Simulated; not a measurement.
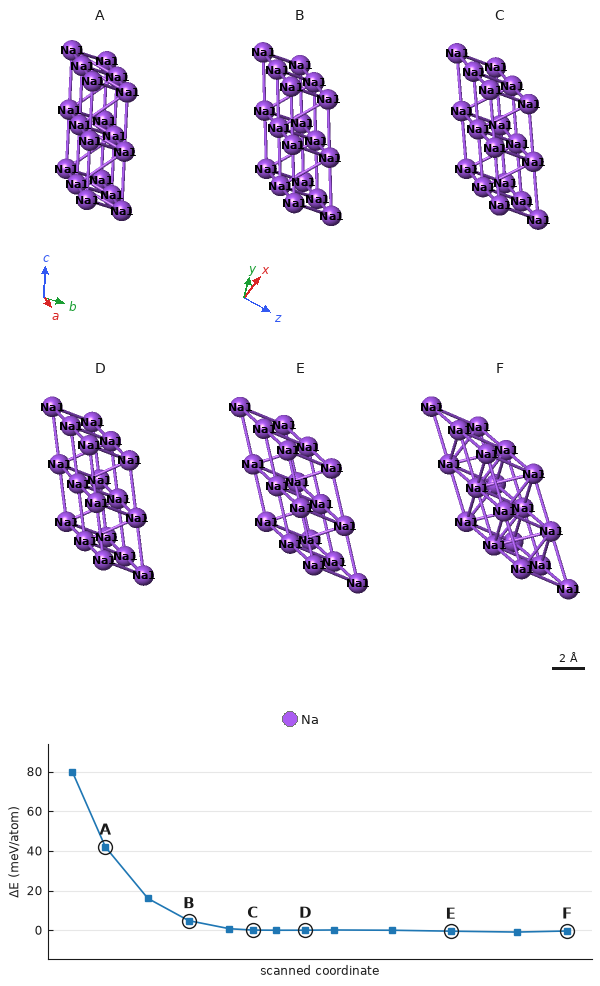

A scan of solid Na (Im-3m) along one coordinate. x, y and z are the Cartesian axes of the input. Style: ball-and-stick. Shown: the cell of the calculation, repeated 2 × 1 × 2 with one cell outlined, slightly off an axis.

The calculation used DFT LDA, scalar-relativistic, plane waves, PAW. Settings: plane-wave cutoff 420 eV; k-point mesh 18 × 18 × 18; occupations gaussian; smearing width 0.15 eV; no spin polarisation. Energies (free energies at the smearing named) are counted from the cell as listed in its source, which wasn't relaxed.

What is being scanned?

The ratio of the cell's length along z to its lengths across, counted as 1 for the reference, is changed at fixed volume (a tetragonal or Bain path), with the atoms kept at their fractional coordinates. In the frames the relative ratio is 0.707 (A), 0.85 (B), 0.96 (C), 1.05 (D), 1.30 (E), 1.50 (F). Of the computed points the lowest is at the relative ratio 1.414, −0.9 meV/atom. The end points stand at 80.1 meV/atom (0.65) and −0.4 meV/atom (1.50). The unrelaxed reference is under a pressure of −0.9 GPa. The distortion takes the space group from Im-3m to I4/mmm. At the relative ratio 1.50 the cell of the drawing goes a 3.668 → 3.813 Å, b 3.668 → 3.813 Å, c 3.668 → 3.813 Å, α 109.5° → 122.0°, β 109.5° → 122.0°, γ 109.5° → 86.6°.

Cost: 13 of the runs behind this (LDA single point) needed 3.2 to 8.6 s of wall time each (median 7.8 s), on one thread (processor not recorded). Launch command: `dft run input.yaml --threads 1 --pin off --max-ram 1228MiB --backend cpu --events-out ev --progress --plain --runs-dir out`. The program was a development build.
